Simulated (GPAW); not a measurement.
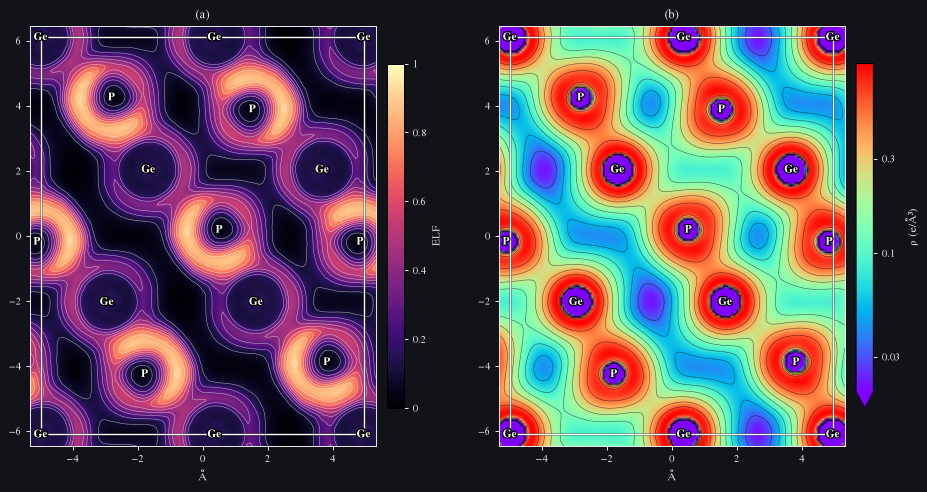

The picture shows: GeP$_{3}$. (a) electron localisation function; (b) valence electron density on the (110) plane of the conventional cell.

Space group R-3m; not relaxed (largest force 1.9 eV/Å); computed pressure about 7 GPa in this cell.

Theory: GPAW Kohn-Sham DFT of a periodic cell, PBE, GPAW PAW data sets (gpaw-data 1.2.1) (GPAW).

In a PAW calculation such maps are meaningful between the atoms, not at the nuclei.

Question: Interpret the plot.

Answer: Atoms in the plane: Ge and P.
Ge–P (2.50 Å): the density is about 0.47 e/Å³ at the midpoint; the ELF peaks at about 0.90 between the atoms.
Ge–P (2.85 Å): the density is about 0.25 e/Å³ at the midpoint; the ELF peaks at about 0.85 in the valence shell of P, 1.0 Å from its nucleus, and is about 0.50 at the midpoint.
Between the atoms the lowest density in this plane is 0.02 e/Å³.

Cost: the GPAW run behind this (8 atoms in its input) took 22 s on one thread of Arm Neoverse V2. The host was shared with other jobs, which can slow a run.
